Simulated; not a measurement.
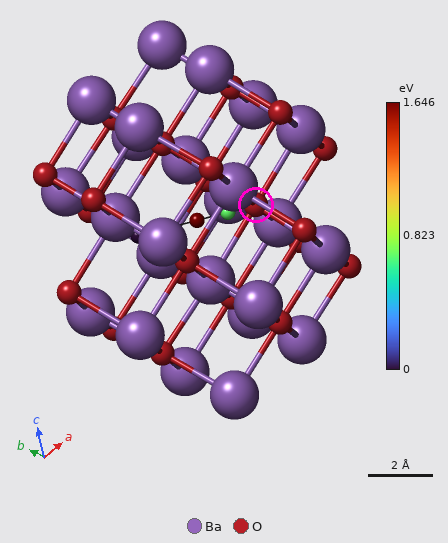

NEB run on a defect cell of composition Ba₈O₇ with an O vacancy (15 atoms in the cell). Images are numbered from 0 (start) to 4 (end). The start is drawn whole; smaller spheres mark the moving atoms (O) in the later images, joined by lines and coloured by the energy of the image relative to the start. A ball-and-stick model of the atoms within 6.2 Å of the middle of the path, seen slightly off an axis. The moving atom is ringed, with any periodic copies. Bonds to atoms that aren't drawn are left out.

Theory: DFT, PAW plane waves, PBE. Set-up: plane-wave cutoff 420 eV; k-point mesh 2 × 2 × 2; Gaussian smearing 0.1 eV; 3 movable images; climbing image; force threshold 0.1 eV/Å; iteration limit 40.

**What moves, how far, and at what cost in energy?**

It is a vacancy jump: a nearby atom moves into the empty site and leaves its own site empty. An O atom travels furthest, 3.93 Å from end to end, along [−1 1 0], on a straight line. At the highest image its nearest neighbour (Ba) is 2.30 Å away, against 2.77 Å at the start, and the surrounding atoms stand up to 0.29 Å off the mean of their end positions. The barrier is about 1.65 eV in both directions, with image 2 at the top; the ends have nearly the same energy. The band converged in 8 iterations. The largest component of the band force went from 3.7 to 0.052 eV/Å. The climbing image converged on the top of the path. Its curvatures weren't checked. The force threshold of 0.1 eV/Å is loose, so the barrier is approximate.

Limits of the set-up: the k-point mesh may be coarse for a cell with partly filled bands; the periodic images lie only 7.9 Å apart, so the values are limited by the cell's size.

The run took 74 s on 4 threads of Intel(R) Xeon(R) 6975P-C (Granite Rapids), on a shared host, peak memory 1.6 GiB.
